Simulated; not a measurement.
**BaMn2As2: density, localisation and related maps**

Input

```
crystal:
  lattice:
    - [-2.1318397545, 2.1318397545, 6.6904855244]
    - [2.1318397545, -2.1318397545, 6.6904855244]
    - [2.1318397545, 2.1318397545, -6.6904855244]
  atoms:
    - { symbol: Ba, position: [0.0, 0.0, 0.0] }
    - { symbol: As, position: [0.36192328, 0.36192328, 0.0] }
    - { symbol: As, position: [0.63807672, 0.63807672, 0.0] }
    - { symbol: Mn, position: [0.25, 0.75, 0.5], spin: 4.0 }
    - { symbol: Mn, position: [0.75, 0.25, 0.5], spin: 4.0 }
hamiltonian:
  xc: { exchange: pbe, correlation: none }
  pseudopotentials: { kind: paw }
magnetization:
  spin_polarized: true
kpoints:
  mp_grid: { grid: [9, 9, 9] }
  band_path:
    path:
      - [[0.0, 0.0, 0.0], [-0.5, 0.5, 0.0], [-0.5, 0.5, -0.0507649365], [-0.2753824682, 0.2753824682, -0.2753824682], [0.0, 0.0, 0.0], [0.5, 0.5, -0.5], [0.2753824682, 0.7246175318, -0.7246175318], [0.0, 0.5, -0.5], [-0.25, 0.75, -0.25], [0.0507649365, 0.9492350635, -0.5], [0.5, 0.5, -0.5]]
      - [[-0.5, 0.5, 0.0], [-0.25, 0.75, -0.25]]
    npoints: 14
scf:
  occupations: { method: fermi_dirac, width: 0.05 }
  n_extra_bands: 12
output:
  forces: true
  stress: true
  eigenvalues: true
  fatbands: false
  write_density: true
  write_potential: true
  elf: true
  volumetric_format: npy
```

Command:

```sh
dft run input.yaml --threads 2 --pin off --max-ram 5120MiB --backend cpu --events-out ev --progress --plain --runs-dir out
```

Below, planes, directions and counts refer to the conventional cell (a = 4.26 Å, b = 4.26 Å, c = 13.38 Å, α = 90.00°, β = 90.00°, γ = 90.00°).

Space group I4/mmm; a structure from a database of computed crystals, not necessarily the ambient phase; computed pressure about 8 GPa in this cell; the SCF solution may not be the lowest one; the program warned that another magnetic order may lie lower; spin-polarised.

All numbers below come from Kohn-Sham DFT of a periodic cell, exchange-only PBE, built-in PAW.

The density is the valence pseudo-density of a PAW calculation; it isn't the true density close to the nuclei.

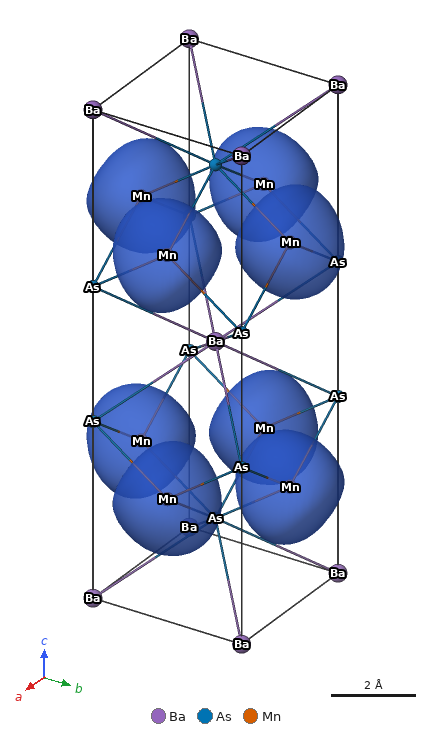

Figure 1. Isosurfaces of the spin density at +0.04 (blue) and −0.04 e/Å³ (red), seen at an oblique angle. Sticks mark near contacts.

Where is the spin, and how is it ordered?

Answer. The spin density sits on Mn: +3.9 μB (×4) in one cell of 10 atoms, with smaller moments on Ba (up to +0.07 μB) and As (up to −0.05 μB): parallel moments (a ferromagnetic arrangement) in this solution. The cell of the calculation (5 atoms) carries 8.7 μB of net spin moment. Only one sign reaches the isovalue.

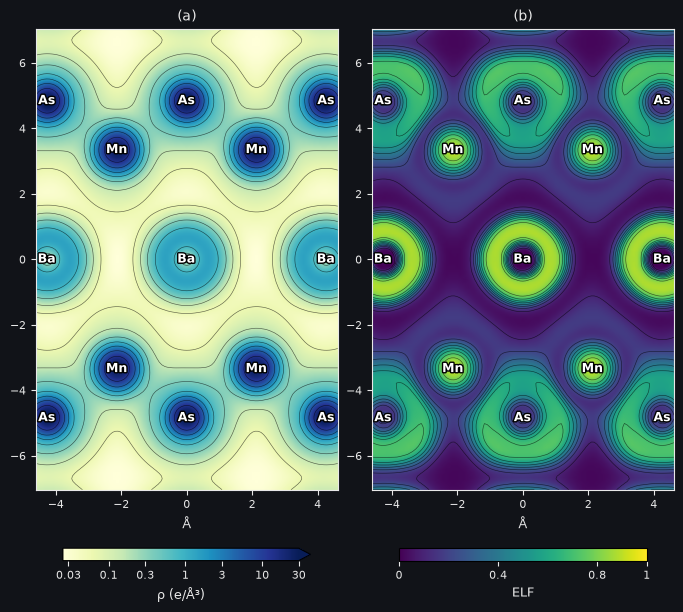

Figure 2. (a) valence charge density (pseudo); (b) electron localisation function on the (100) plane of the conventional cell.

Describe what can be read from this map.

Answer.
- The plane passes through Ba, As and Mn nuclei.
- Mn–As (2.61 Å): ρ is about 0.34 e/Å³ halfway; the ELF is about 0.45 at the midpoint.
- Between the atoms the lowest density in this plane is 0.03 e/Å³.
- The features right at Ba and Mn lie inside the PAW spheres, where the map follows smoothed inner orbitals and isn't to be read closely.

Time and hardware: the run behind this (5 atoms in its input) took 70 s of wall time on 2 threads of Arm Neoverse V1, with a peak memory of 1 GiB. The host was shared, and the program was a development build.
